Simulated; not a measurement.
# Cu: geometry relaxation (part 2 of 2)

Continued. System: Cu (slab, 3 atoms in the cell). Method: DFT PBE, scalar-relativistic, plane waves, PAW, PAW set soft_1, no spin polarisation; cutoff 420 eV, 11×11×1 k-mesh, Gaussian smearing of 0.1 eV. The structure derives from an entry of the Crystallography Open Database. The input holds or restrains some coordinates.

Geometry of the input (Å; fractional positions):
```
2.5660  0.0000  0.0000
0.0000  2.5660  0.0000
0.0000  0.0000  17.6288
Cu 0.5000  0.5000  0.3971
Cu 0.0000  0.0000  0.5000
Cu 0.5000  0.5000  0.6029
```

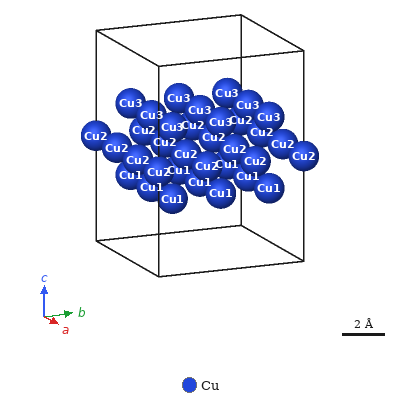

Figure 1. The geometry at step 2 of the log (spheres-only view of the 3 × 3 repeat of the cell, with the vacuum cut short, seen slightly off an axis; atoms are numbered from 1 in the order of the input).

The program's output, continued
```
SCF iter   1: F=—  HF=-19874.335763 eV  |F-HF|=—  |Δ(HF+E_count)|=         —  Δρ=5.13e-3  dr2=1.83e-2  ethr=2.90e-4  p=0.000 e·Å  D=4.18e-6 V/Å  ΔV_dip=-0.00 eV  dr2_dipole=9.04e-4  V_vac-E_F(+/−)=4.56/4.56 eV  ⟨swp⟩=4.6  Hψ=1932  notcnv=0  defer=36
efield: sawtooth ramp at fractional position 0.9800 (handed on by an earlier solve), width 0.0400; the density the first Hamiltonian is built on has a dipole p = 0.000 e·Å; the dipole correction subtracts the counter field D = 4.18e-6 V/Å, which shifts the + side's vacuum level by -0.00 eV against the − side's; the planar-averaged density in the ramp window peaks in size at 5.4e-5 e/Å³
preconditioner: auto → LDOS  [insulator: Δε(μ)=0.113 eV  Ē_g=8.085 eV  σ=0.100 eV  W_gap=0.57  n_scr=12 (ndim 8)  ℏωp=19.8 eV  f_vac=0.626  D(μ)=0.88/eV (n_scr^D=6)  ε∞_Penn≈7.0  β→1.0]
SCF iter   2: F=—  HF=-19874.338117 eV  |F-HF|=—  |Δ(HF+E_count)|=   2.35e-3  Δρ=7.71e-3  dr2=4.14e-2  ethr=3.21e-5  p=-0.002 e·Å  D=-2.73e-3 V/Å  ΔV_dip=0.05 eV  dr2_dipole=3.05e-5  V_vac-E_F(+/−)=4.63/4.58 eV  ⟨swp⟩=2.6  Hψ=1729  notcnv=0  defer=36  recentre
SCF iter   3: F=—  HF=-19874.332547 eV  |F-HF|=—  |Δ(HF+E_count)|=   5.57e-3  Δρ=4.11e-3  dr2=1.19e-2  ethr=3.21e-5  p=0.001 e·Å  D=1.08e-3 V/Å  ΔV_dip=-0.02 eV  dr2_dipole=1.27e-4  V_vac-E_F(+/−)=4.55/4.57 eV  ⟨swp⟩=2.0  Hψ=1353  notcnv=0  defer=36
SCF iter   4: F=—  HF=-19874.330388 eV  |F-HF|=—  |Δ(HF+E_count)|=   2.16e-3  Δρ=4.63e-4  dr2=1.50e-4  ethr=2.08e-5  p=0.000 e·Å  D=1.15e-4 V/Å  ΔV_dip=-0.00 eV  dr2_dipole=4.63e-6  V_vac-E_F(+/−)=4.57/4.57 eV  ⟨swp⟩=2.0  Hψ=1047  notcnv=0  defer=36
SCF iter   5: F=—  HF=-19874.330401 eV  |F-HF|=—  |Δ(HF+E_count)|=   1.32e-5  Δρ=2.19e-4  dr2=3.45e-5  ethr=2.62e-7  p=0.000 e·Å  D=1.44e-4 V/Å  ΔV_dip=-0.00 eV  dr2_dipole=1.81e-7  V_vac-E_F(+/−)=4.57/4.57 eV  ⟨swp⟩=3.4  Hψ=1541  notcnv=0  defer=36
SCF iter   6: F=—  HF=-19874.330411 eV  |F-HF|=—  |Δ(HF+E_count)|=   9.87e-6  Δρ=5.01e-5  dr2=1.89e-6  ethr=6.06e-8  p=0.000 e·Å  D=1.71e-4 V/Å  ΔV_dip=-0.00 eV  dr2_dipole=1.30e-7  V_vac-E_F(+/−)=4.57/4.58 eV  ⟨swp⟩=2.0  Hψ=996  notcnv=0  defer=36
SCF iter   7: F=—  HF=-19874.330417 eV  |F-HF|=—  |Δ(HF+E_count)|=   5.72e-6  Δρ=6.76e-5  dr2=3.70e-6  ethr=1.63e-9  p=0.000 e·Å  D=6.81e-5 V/Å  ΔV_dip=-0.00 eV  dr2_dipole=1.78e-7  V_vac-E_F(+/−)=4.57/4.57 eV  ⟨swp⟩=11.1  Hψ=3528  notcnv=0
iter 8 did not close the SCF: its close was put off until two iterations running show no level that it waits for move by more than its bar (scf_convergence_deferred on its scf_iter line)
SCF iter   8: F=-19874.330417 eV  HF=-19874.330417 eV  |F-HF|=4.60e-9  |Δ(HF+E_count)|=   4.24e-7  Δρ=1.72e-5  dr2=2.98e-7  ethr=1.63e-9  p=0.000 e·Å  D=5.43e-5 V/Å  ΔV_dip=-0.00 eV  dr2_dipole=4.72e-8  V_vac-E_F(+/−)=4.57/4.58 eV  ⟨swp⟩=5.8  Hψ=3157  notcnv=0
SCF iter   9: F=-19874.330417 eV  HF=-19874.330417 eV  |F-HF|=5.55e-8  |Δ(HF+E_count)|=   1.93e-7  Δρ=3.81e-6  dr2=1.58e-8  ethr=5.23e-10  p=0.000 e·Å  D=7.76e-6 V/Å  ΔV_dip=-0.00 eV  dr2_dipole=7.13e-10  V_vac-E_F(+/−)=4.57/4.57 eV  ⟨swp⟩=5.0  Hψ=2761  notcnv=0
WARN: efield: at this solve's end the planar-averaged density reaches -5.39e-5 e/Å³ inside the ramp window [0.9233, 0.0767] (bound 1e-5 e/Å³); by the running means of the window's planes the mean density over a ramp is at most 1.28e-5 e/Å³, which is held to the bound (the quickstart, § The vacuum guard, A window that rings); the window's nearer edge stands 5.65 Å from this solve's nearest atom along the axis. Its work functions, free energy, forces, stress, dipole, levels and responses can be off, and this figure does not tell by how much. A short vacuum, a low `basis.ecutwfc` or `basis.ecutrho_ratio` and negative occupations (`scf.occupations.method`) can put density there. See the manual's quickstart, § The vacuum guard
SCF 3 converged in 9 iterations: F = -19874.330417 eV  dr2 = 1.58e-8
relax step   3: F+E_penalty+E_count = -19874.33041731 eV  Δ(F+E_penalty+E_count) = -3.426e-3 eV  max|allowed force component| = 5.200e-3 eV/Å  Δτ_max = 0.0572 Å  (9 SCF iters, dr2 threshold 9.32e-7 eV, accepted)
iter 1 solved again at ethr=2.83e-11 eV; its pass at ethr=3.10e-3 eV (dr2=1.61e-8 eV) is discarded
SCF iter   1: F=—  HF=-19874.330397 eV  |F-HF|=—  |Δ(HF+E_count)|=         —  Δρ=3.83e-6  dr2=1.61e-8  ethr=2.83e-11  p=0.000 e·Å  D=7.76e-6 V/Å  ΔV_dip=-0.00 eV  dr2_dipole=8.29e-10  V_vac-E_F(+/−)=4.57/4.57 eV  ⟨swp⟩=1.0  Hψ=1975  notcnv=0
efield: sawtooth ramp at fractional position 0.9800 (handed on by an earlier solve), width 0.0400; the density the first Hamiltonian is built on has a dipole p = 0.000 e·Å; the dipole correction subtracts the counter field D = 7.76e-6 V/Å, which shifts the + side's vacuum level by -0.00 eV against the − side's; the planar-averaged density in the ramp window peaks in size at 5.4e-5 e/Å³
preconditioner: auto → LDOS  [insulator: Δε(μ)=0.121 eV  Ē_g=8.100 eV  σ=0.100 eV  W_gap=0.60  n_scr=12 (ndim 8)  ℏωp=19.8 eV  f_vac=0.626  D(μ)=0.85/eV (n_scr^D=6)  ε∞_Penn≈7.0  β→1.0]
SCF iter   2: F=-19874.330417 eV  HF=-19874.330417 eV  |F-HF|=2.38e-8  |Δ(HF+E_count)|=   2.00e-5  Δρ=5.62e-6  dr2=2.72e-8  ethr=2.82e-11  p=0.000 e·Å  D=6.34e-6 V/Å  ΔV_dip=-0.00 eV  dr2_dipole=3.35e-11  V_vac-E_F(+/−)=4.57/4.57 eV  ⟨swp⟩=6.7  Hψ=2768  notcnv=0
WARN: efield: at this solve's end the planar-averaged density reaches -5.39e-5 e/Å³ inside the ramp window [0.9233, 0.0767] (bound 1e-5 e/Å³); by the running means of the window's planes the mean density over a ramp is at most 1.28e-5 e/Å³, which is held to the bound (the quickstart, § The vacuum guard, A window that rings); the window's nearer edge stands 5.65 Å from this solve's nearest atom along the axis. Its work functions, free energy, forces, stress, dipole, levels and responses can be off, and this figure does not tell by how much. A short vacuum, a low `basis.ecutwfc` or `basis.ecutrho_ratio` and negative occupations (`scf.occupations.method`) can put density there. See the manual's quickstart, § The vacuum guard
SCF 4 converged in 2 iterations: F = -19874.330417 eV  dr2 = 2.72e-8
relax step   4: F+E_penalty+E_count = -19874.33041730 eV  Δ(F+E_penalty+E_count) = +1.251e-8 eV  max|allowed force component| = 5.228e-3 eV/Å  Δτ_max = 0.0000 Å  (2 SCF iters, accepted)
```

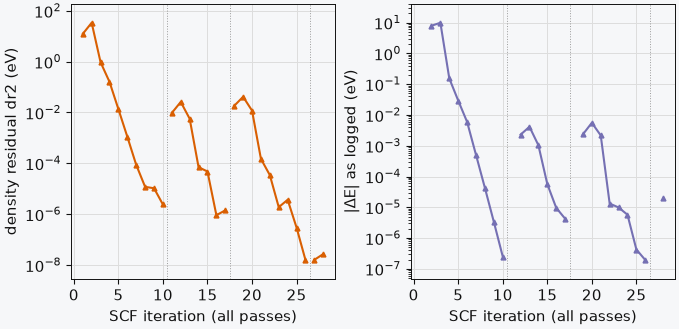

Figure 2. Convergence of the self-consistent field: density residual dr2 and size of the energy change against the SCF iteration. The dotted lines part the SCF passes of the relaxation: geometry steps, rejected trials and re-solves on a re-selected basis. The passes take 10, 7, 9 and 2 iterations.

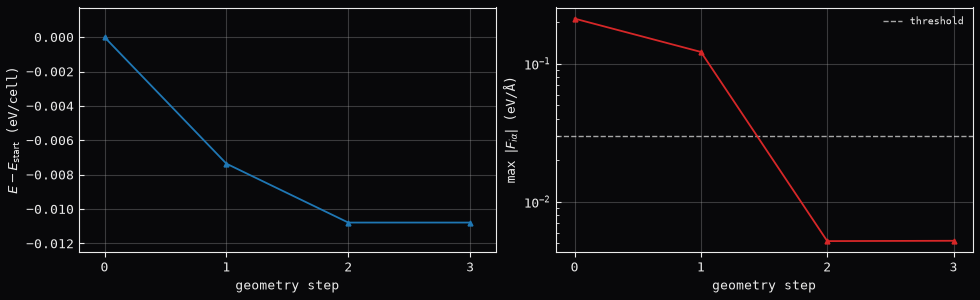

Figure 3. Progress of the restrained relaxation, step by step (the first geometry is step 0 here and step 1 in the log).

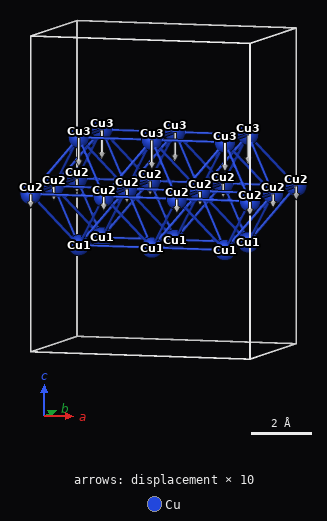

Figure 4. The starting structure with the displacements as white arrows, magnified 10 times (ball-and-stick view of the 3 × 2 repeat of the cell, with the vacuum cut short, seen slightly off an axis). Cu3 moves most: 0.10 Å. The cell doesn't change. Among the contacts that change: Cu1–Cu2 2.566 → 2.531 Å. After 3 geometry steps the energy has fallen by 10.8 meV per cell of the calculation. The largest force component goes from 0.21 to 0.0052 eV/Å. (Atoms are counted from 1 in the order of the input.)

```
SCF converged after 2 iterations
Free energy (F): -19874.330417 eV
Harris-Foulkes:  -19874.330417 eV  (|F-HF|=2.38e-8)
Internal energy: -19874.326181 eV  (E = F + TS)
E sigma→0 (E₀):  -19874.328299 eV
Entropy (-TS):   -0.004236 eV (-1.412 meV/atom)
Fermi energy:    1.850336 eV
Dipole field:    D = -0.000004 V/Å  (p = -0.000002 e·Å, saw-weighted, corrected)
Work function:   Φ+ = 4.5748 eV   Φ− = 4.5747 eV
Levels:          The Fermi level and band energies are counted from a zero that moves with the ramp; work functions are not
Vacuum region:   at the solve's end the planar-averaged density reaches -5.39e-5 e/Å³ inside the ramp window [0.9233, 0.0767] (bound 1e-5 e/Å³); by the running means of the window's planes the mean density over a ramp is at most 1.28e-5 e/Å³, which is held to the bound (the quickstart, § The vacuum guard, A window that rings)
--- Per-component energies (eV) ---
  E_band       = -1907.580981
  E_kinetic    = 783.197888
  E_local      = -80090.596246  (includes V_loc(G=0)·N_el)
  E_nonlocal   = 2679.815159
  E_hartree    = 38611.222708
  E_xc         = -203.799756
  E_vxc        = -262.876501  (∫ρ·V_xc dr)
  E_paw        = -5453.210385  (= ΣΔE_a)
  E_vpaw       = -2239.552121  (= ΣTr[D̂ρ^β])
  E_aug_tail   = 0.002866  (compensation charges beyond the density's cutoff)
  E_efield     = 0.000000  (sawtooth field / dipole correction)
  E_vefield    = -0.000011  (∫n·V_field dr)
  E_ewald      = 23799.041585
  E_smearing   = -0.004236  (= −TS)
  E_closure    = -0.000000  (closes the sum)
  Σ components = -19874.330417   (vs F -19874.330417, Δ=0.00e0)
--- Forces (eV/Å), atoms counted from 1 ---
  atom   1  Cu    -0.00000000     0.00000000    -0.00481158
  atom   2  Cu     0.00000000     0.00000000    -0.00039422
  atom   3  Cu    -0.00000000     0.00000000     0.00522806
  max |Σ_I F_I| component: 2.23e-5 eV/Å
--- Band table (eV; the first three rows and the last of 21) ---
  k-point 0: bands = ["-110.6687", "-110.2265", "-110.2264", "-68.0486", "-68.0130", "-68.0130", "-67.5939", "-67.5939", "-67.5932", "-67.5932", "-67.5822", "-67.5785", "-6.5219", "-3.9564", "-2.7293", "-2.2042", "-1.4113", "-1.0175", "-0.7872", "-0.7872", "-0.3951", "-0.2009", "-0.1205", "0.0309", "0.0309", "0.3939", "0.4900", "0.4900", "0.4963", "0.9854", "3.1126", "6.0400", "6.7591", "7.5950", "9.7896"]
  k-point 1: bands = ["-110.6683", "-110.2262", "-110.2260", "-68.0481", "-68.0175", "-68.0126", "-67.5980", "-67.5976", "-67.5936", "-67.5929", "-67.5816", "-67.5783", "-6.3290", "-3.7888", "-2.6186", "-2.1564", "-1.3920", "-0.9754", "-0.8413", "-0.7752", "-0.3221", "-0.2418", "-0.2238", "-0.1128", "0.1078", "0.3144", "0.3182", "0.4534", "0.5256", "1.2817", "3.4672", "6.2237", "6.9629", "7.7713", "9.9873"]
  k-point 2: bands = ["-110.6673", "-110.2252", "-110.2251", "-68.0470", "-68.0294", "-68.0116", "-67.6093", "-67.6090", "-67.5927", "-67.5922", "-67.5800", "-67.5780", "-5.7666", "-3.3438", "-2.3475", "-2.0091", "-1.3150", "-0.8934", "-0.8711", "-0.7490", "-0.4383", "-0.4376", "-0.3165", "-0.1101", "0.1330", "0.1499", "0.1916", "0.3788", "0.5381", "1.9250", "4.3336", "6.7736", "7.5689", "8.2982", "10.5775"]
  k-point 20: bands = ["-110.6598", "-110.2179", "-110.2178", "-68.0619", "-68.0618", "-68.0361", "-67.6420", "-67.6419", "-67.6406", "-67.6405", "-67.5730", "-67.5727", "-2.6227", "-2.2324", "-2.1077", "-2.0967", "-1.6434", "-1.0361", "-1.0236", "0.0463", "0.1531", "0.1537", "0.1625", "0.3638", "0.3725", "0.7307", "0.7712", "4.0414", "4.9180", "6.9482", "8.0716", "9.5050", "10.1375", "10.4426", "10.8861"]
--- Relaxed structure (4 steps of the walk, 4 accepted, 0 SCFs on fresh bases) ---
  F+E_penalty+E_count = -19874.33041730 eV   max|allowed force component| = 5.228e-3 eV/Å
  atoms:
    - { symbol: Cu, position: [0.5, 0.5, 0.3970766129] }
    - { symbol: Cu, position: [8.912946607755975e-35, 0.0, 0.497141029510393] }
    - { symbol: Cu, position: [0.5, 0.5, 0.5971993372944107] }
```

Trajectory as extended XYZ (Å, eV, eV/Å), 4 frames, from step=1 to step=4
```
3
Lattice="2.5660 0.0000 0.0000 0.0000 2.5660 0.0000 0.0000 0.0000 17.6288" Properties=species:S:1:pos:R:3:forces:R:3 step=1 energy=-19874.31963
Cu    1.2830    1.2830    7.0000    0.0000   0.0000   0.2123
Cu    0.0000    0.0000    8.8144    0.0000   0.0000   0.0001
Cu    1.2830    1.2830   10.6288    0.0000   0.0000  -0.2129
3
Lattice="2.5660 0.0000 0.0000 0.0000 2.5660 0.0000 0.0000 0.0000 17.6288" Properties=species:S:1:pos:R:3:forces:R:3 step=2 energy=-19874.32699
Cu    1.2830    1.2830    7.0000    0.0000   0.0000   0.1236
Cu    0.0000    0.0000    8.7927    0.0000   0.0000  -0.0007
Cu    1.2830    1.2830   10.5851    0.0000   0.0000  -0.1221
3
Lattice="2.5660 0.0000 0.0000 0.0000 2.5660 0.0000 0.0000 0.0000 17.6288" Properties=species:S:1:pos:R:3:forces:R:3 step=3 energy=-19874.33042
Cu    1.2830    1.2830    7.0000    0.0000   0.0000  -0.0048
Cu    0.0000    0.0000    8.7640    0.0000   0.0000  -0.0004
Cu    1.2830    1.2830   10.5279    0.0000   0.0000   0.0052
3
Lattice="2.5660 0.0000 0.0000 0.0000 2.5660 0.0000 0.0000 0.0000 17.6288" Properties=species:S:1:pos:R:3:forces:R:3 step=4 energy=-19874.33042
Cu    1.2830    1.2830    7.0000    0.0000   0.0000  -0.0048
Cu    0.0000    0.0000    8.7640    0.0000   0.0000  -0.0004
Cu    1.2830    1.2830   10.5279    0.0000   0.0000   0.0052
```

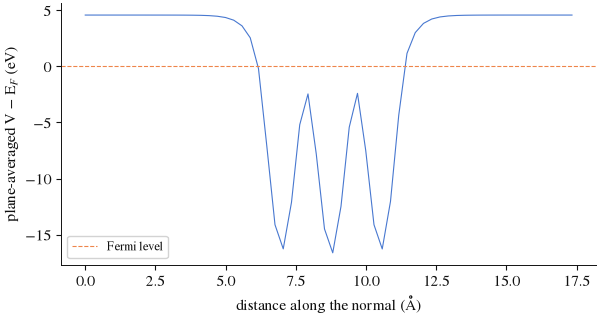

Figure 5. Plane average of the electrostatic potential energy of an electron across the cell, from the Fermi level. The vacuum level lies 4.57 eV above the Fermi level.

Results in brief

```json
{"quantity": "outcome", "value": "converged under the restraints of the input"}
{"quantity": "electrons treated", "value": "57"}
{"quantity": "free energy", "value": "−19874.3304 eV"}
{"quantity": "work function, top face", "value": "4.57 eV"}
{"quantity": "work function, bottom face", "value": "4.57 eV"}
{"quantity": "Fermi energy", "value": "1.850 eV"}
{"quantity": "gap on the k-point mesh", "value": "none (metallic)"}
{"quantity": "final volume", "value": "116.07 Å³"}
{"quantity": "work function (upper face)", "value": "4.57 eV"}
{"quantity": "largest force (length of the vector) at the end, held atoms and coordinates included", "value": "0.005 eV/Å"}
{"quantity": "wall time", "value": "13 s (CPU time 38 s)"}
{"quantity": "peak memory", "value": "0.49 GiB"}
```

Notes

Warnings of the run: the density in the vacuum is higher than it should be, so vacuum levels may be off.
